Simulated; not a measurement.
Single-point calculation, with input and output: Co₂Si (part 2 of 2)

Continued. System: Co₂Si (Pnma, 12 atoms in the cell). Method: DFT PBEsol, scalar-relativistic, plane waves, PAW, spin-polarised; cutoff 420 eV, 4×6×4 k-mesh, Gaussian smearing of 0.1 eV, collinear spins. The structure derives from an entry of the Crystallography Open Database.

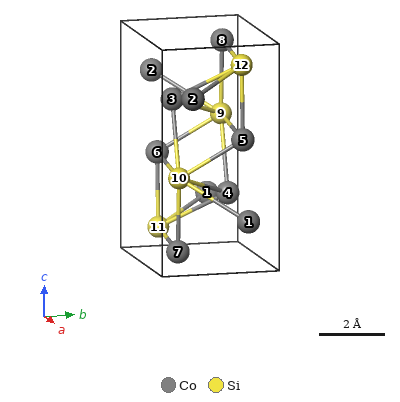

**Figure 1.** The input geometry (ball-and-stick view of the cell of the calculation, seen slightly off an axis; atoms are numbered from 1 in the order of the input). An atom can appear more than once, as a periodic image.

Output, continued
```
  k-point 0 ↑: bands = ["-77.7992", "-77.7978", "-77.7801", "-77.7801", "-77.6353", "-77.6339", "-77.6282", "-77.6282", "-41.4109", "-41.4030", "-41.2572", "-41.2561", "-41.2204", "-41.1994", "-41.1891", "-41.1886", "-41.1846", "-41.1755", "-41.1609", "-41.1607", "-41.1104", "-41.1014", "-41.0999", "-41.0833", "-41.0803", "-41.0649", "-41.0571", "-41.0436", "-41.0425", "-41.0404", "-41.0289", "-41.0182", "4.7421", "7.2479", "7.3606", "9.3422", "10.8666", "11.2151", "11.9233", "12.1636", "12.4784", "12.8423", "12.8877", "12.9838", "13.2327", "13.3541", "13.5160", "13.5932", "13.6626", "13.9404", "13.9983", "14.1328", "14.3123", "14.3409", "14.6300", "14.7869", "15.0884", "15.0888", "15.1942", "15.2885", "15.4264", "15.4340", "15.6260", "15.7078", "15.7985", "15.8149", "15.8177", "15.9642", "16.0411", "16.1065", "16.1740", "16.4322", "16.4401", "16.4403", "16.5808", "16.6243", "16.7344", "16.7870", "17.1689", "17.5875", "18.4003", "18.7040", "19.1597", "20.1180", "20.2175", "20.6891", "20.9172", "21.0780", "21.9976", "22.3947", "22.7016", "23.0171", "23.8191", "23.9271", "24.2388", "25.4416", "25.5199", "25.6576", "26.3385", "26.4828", "26.8992", "27.3718", "27.5592", "27.6414", "27.6768", "27.8657"]
  k-point 1 ↑: bands = ["-77.7990", "-77.7981", "-77.7801", "-77.7801", "-77.6351", "-77.6341", "-77.6282", "-77.6282", "-41.4098", "-41.4042", "-41.2571", "-41.2564", "-41.2171", "-41.1979", "-41.1968", "-41.1903", "-41.1822", "-41.1738", "-41.1608", "-41.1607", "-41.1089", "-41.1025", "-41.0994", "-41.0864", "-41.0748", "-41.0623", "-41.0592", "-41.0479", "-41.0424", "-41.0410", "-41.0261", "-41.0191", "4.9217", "6.2724", "8.3441", "9.3131", "10.8984", "11.4199", "11.5361", "12.1658", "12.5572", "12.6290", "12.9548", "13.0575", "13.1856", "13.4021", "13.4326", "13.6049", "13.6959", "13.9030", "13.9259", "13.9930", "14.3147", "14.5052", "14.5801", "14.6444", "14.9951", "15.1643", "15.2614", "15.3579", "15.4524", "15.5162", "15.6912", "15.7630", "15.7640", "15.8550", "15.9388", "15.9922", "16.0276", "16.1859", "16.1923", "16.3378", "16.4728", "16.4904", "16.5507", "16.7070", "16.7235", "16.9957", "17.1371", "17.4954", "17.8854", "18.6574", "18.9746", "19.0878", "20.7800", "20.8207", "21.6037", "21.6573", "21.8959", "22.3792", "22.4681", "23.4929", "23.8522", "24.2047", "24.2496", "24.9235", "25.1869", "25.3319", "26.1942", "26.2402", "26.5687", "27.2221", "27.2636", "27.7976", "27.8721", "28.2745"]
  k-point 2 ↑: bands = ["-77.7985", "-77.7985", "-77.7801", "-77.7801", "-77.6346", "-77.6346", "-77.6282", "-77.6282", "-41.4070", "-41.4070", "-41.2569", "-41.2569", "-41.2084", "-41.2084", "-41.1942", "-41.1942", "-41.1769", "-41.1769", "-41.1608", "-41.1608", "-41.1056", "-41.1056", "-41.0938", "-41.0938", "-41.0655", "-41.0655", "-41.0557", "-41.0557", "-41.0420", "-41.0420", "-41.0219", "-41.0219", "5.4469", "5.4469", "9.0660", "9.0660", "11.0866", "11.0866", "11.8706", "11.8706", "12.6920", "12.6920", "12.7736", "12.7736", "13.3011", "13.3011", "13.6231", "13.6231", "13.8149", "13.8149", "13.8161", "13.8161", "14.3510", "14.3510", "14.5944", "14.5944", "15.1579", "15.1579", "15.4899", "15.4899", "15.5359", "15.5359", "15.7154", "15.7154", "15.7356", "15.7356", "15.9498", "15.9498", "16.1471", "16.1471", "16.3019", "16.3019", "16.6176", "16.6176", "16.6532", "16.6532", "16.7460", "16.7460", "17.3133", "17.3133", "17.9536", "17.9536", "18.9950", "18.9950", "20.6180", "20.6180", "21.8935", "21.8935", "22.2297", "22.2297", "23.5140", "23.5140", "24.2182", "24.2182", "24.6829", "24.6829", "25.0437", "25.0437", "25.1994", "25.1994", "26.6176", "26.6176", "27.7738", "27.7738", "28.2095", "28.2095"]
  k-point 35 ↓: bands = ["-77.2729", "-77.2729", "-77.2729", "-77.2729", "-77.2004", "-77.2004", "-77.2004", "-77.2004", "-40.7956", "-40.7956", "-40.7956", "-40.7956", "-40.7421", "-40.7421", "-40.7421", "-40.7421", "-40.7175", "-40.7175", "-40.7175", "-40.7175", "-40.6767", "-40.6767", "-40.6767", "-40.6767", "-40.6350", "-40.6350", "-40.6350", "-40.6350", "-40.5590", "-40.5590", "-40.5590", "-40.5590", "8.1869", "8.1869", "8.1869", "8.1869", "10.3479", "10.3479", "10.3479", "10.3479", "13.0927", "13.0927", "13.0927", "13.0927", "13.5590", "13.5590", "13.5590", "13.5590", "14.3348", "14.3348", "14.3348", "14.3348", "14.8704", "14.8704", "14.8704", "14.8704", "15.2467", "15.2467", "15.2467", "15.2467", "15.7624", "15.7624", "15.7624", "15.7624", "15.9741", "15.9741", "15.9741", "15.9741", "16.1743", "16.1743", "16.1743", "16.1743", "16.5992", "16.5992", "16.5992", "16.5992", "17.5021", "17.5021", "17.5021", "17.5021", "18.5750", "18.5750", "18.5750", "18.5750", "20.5652", "20.5652", "20.5652", "20.5652", "23.4930", "23.4930", "23.4930", "23.4930", "24.7274", "24.7274", "24.7274", "24.7274", "27.4776", "27.4776", "27.4776", "27.4776", "28.1242", "28.1242", "28.1242", "28.1242", "29.7338", "29.7338"]
--- Löwdin populations: 12 sites ---
  site symbol       q [e]    m [muB]
     0     Co     16.6155     0.4967
     1     Co     16.6155     0.4967
     2     Co     16.6155     0.4967
     3     Co     16.6155     0.4967
     4     Co     16.6401     0.2960
     5     Co     16.6401     0.2960
     6     Co     16.6401     0.2960
     7     Co     16.6401     0.2960
     8     Si      4.3010    -0.0526
     9     Si      4.3010    -0.0526
    10     Si      4.3010    -0.0526
    11     Si      4.3010    -0.0526
  spilling = 0.011669 (of n_electrons = 152.000000)
```

File populations.tsv
```
# site	symbol	l	j	q_up	q_dn
# orbitals = lowdin
# n_electrons = 152.000000
# spilling = 0.011669
0	Co	0_3S	-	0.988942	0.989161
0	Co	0_4S	-	0.312407	0.315219
0	Co	1_3P	-	2.997325	2.997390
0	Co	2_3D	-	4.257449	3.757611
1	Co	0_3S	-	0.988942	0.989161
1	Co	0_4S	-	0.312407	0.315219
1	Co	1_3P	-	2.997325	2.997390
1	Co	2_3D	-	4.257449	3.757611
2	Co	0_3S	-	0.988942	0.989161
2	Co	0_4S	-	0.312407	0.315219
2	Co	1_3P	-	2.997325	2.997390
2	Co	2_3D	-	4.257449	3.757611
3	Co	0_3S	-	0.988942	0.989161
3	Co	0_4S	-	0.312407	0.315219
3	Co	1_3P	-	2.997325	2.997390
3	Co	2_3D	-	4.257449	3.757611
4	Co	0_3S	-	0.987086	0.987252
4	Co	0_4S	-	0.301122	0.306721
4	Co	1_3P	-	2.996578	2.996743
4	Co	2_3D	-	4.183273	3.881313
5	Co	0_3S	-	0.987086	0.987252
5	Co	0_4S	-	0.301122	0.306721
5	Co	1_3P	-	2.996578	2.996743
5	Co	2_3D	-	4.183273	3.881313
6	Co	0_3S	-	0.987086	0.987252
6	Co	0_4S	-	0.301122	0.306721
6	Co	1_3P	-	2.996578	2.996743
6	Co	2_3D	-	4.183273	3.881313
7	Co	0_3S	-	0.987086	0.987252
7	Co	0_4S	-	0.301122	0.306721
7	Co	1_3P	-	2.996578	2.996743
7	Co	2_3D	-	4.183273	3.881313
8	Si	0_3S	-	0.659443	0.665123
8	Si	1_3P	-	1.464738	1.511672
9	Si	0_3S	-	0.659443	0.665123
9	Si	1_3P	-	1.464738	1.511672
10	Si	0_3S	-	0.659443	0.665123
10	Si	1_3P	-	1.464738	1.511672
11	Si	0_3S	-	0.659443	0.665123
11	Si	1_3P	-	1.464738	1.511672
```

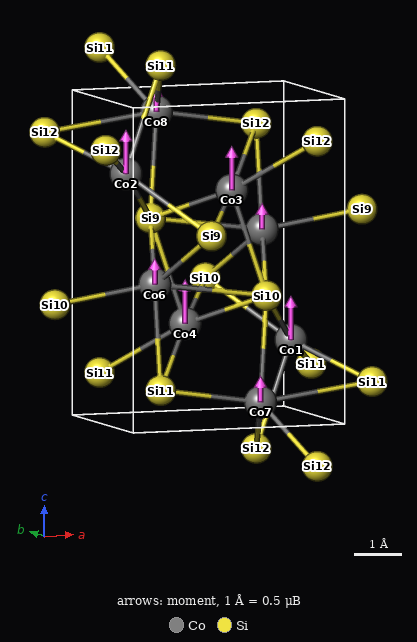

**Figure 2.** Magnetic moments of the sites as pink arrows (ball-and-stick view of the cell of the calculation, seen slightly off an axis; bonded neighbours outside the cell are drawn too; atoms are numbered from 1 in the order of the input); small moments hardly show. The run is collinear, so the axis drawn is arbitrary. Site moments: Co1, Co2, Co3, Co4 (0.49 μB); Co5, Co6, Co7, Co8 (0.30 μB). They are counted near the atoms and needn't add up to the moment of the cell.

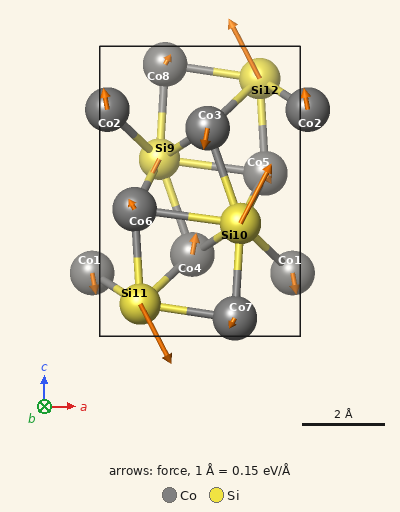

**Figure 3.** Forces on the atoms as orange arrows (ball-and-stick view of the cell of the calculation, along the b axis; atoms are numbered from 1 in the order of the input). The largest act on all 4 Si atoms (0.25 eV/Å); Co1, Co2, Co3, Co4 (0.08 eV/Å). The geometry is not a stationary point of this energy.

The run was set up as follows.

The input
```yaml
crystal:
  lattice:
    - [4.918, 0.0, 0.0]
    - [0.0, 3.738, 0.0]
    - [0.0, 0.0, 7.109]
  atoms:
    - { symbol: Co, position: [0.962, 0.75, 0.218], spin: 3.0 }
    - { symbol: Co, position: [0.038, 0.25, 0.782], spin: 3.0 }
    - { symbol: Co, position: [0.538, 0.25, 0.718], spin: 3.0 }
    - { symbol: Co, position: [0.462, 0.75, 0.282], spin: 3.0 }
    - { symbol: Co, position: [0.826, 0.75, 0.562], spin: 3.0 }
    - { symbol: Co, position: [0.174, 0.25, 0.438], spin: 3.0 }
    - { symbol: Co, position: [0.674, 0.25, 0.062], spin: 3.0 }
    - { symbol: Co, position: [0.326, 0.75, 0.938], spin: 3.0 }
    - { symbol: Si, position: [0.298, 0.75, 0.611] }
    - { symbol: Si, position: [0.702, 0.25, 0.389] }
    - { symbol: Si, position: [0.202, 0.25, 0.111] }
    - { symbol: Si, position: [0.798, 0.75, 0.889] }
basis:
  ecutwfc: 420
kpoints:
  mp_grid: { grid: [4, 6, 4] }
hamiltonian:
  xc: pbesol
scf:
  occupations: { method: gaussian, width: 0.1 }
  lower_state_search: "off"
output:
  forces: true
  stress: true
  eigenvalues: true
  populations: true
magnetization:
  spin_polarized: true
```

Run as:
```bash
dft run input.yaml --threads 2 --pin off --max-ram 5120MiB --backend cpu --events-out ev --progress --plain --runs-dir out
```

Results in brief

- outcome: converged
- space group (tolerance 0.01 Å): Pnma (62)
- electrons treated: 152
- free energy: −43236.0223 eV
- Fermi energy: 16.920 eV
- gap on the k-point mesh: none (metallic)
- net moment of the cell: 2.86 μB
- integrated absolute moment: 3.50 μB
- pressure: −13.04 GPa
- largest force (length of the vector): 0.249 eV/Å
- hardware: 2 threads of Intel Xeon @ 2.50GHz (Skylake/Cascade Lake), 192 GiB of memory available, shared host
- wall time: 68 s (CPU time 2.2 min)
- peak memory: 0.97 GiB

The cell is under a tension of 13.0 GPa at this level, so it is not at its volume of zero pressure.
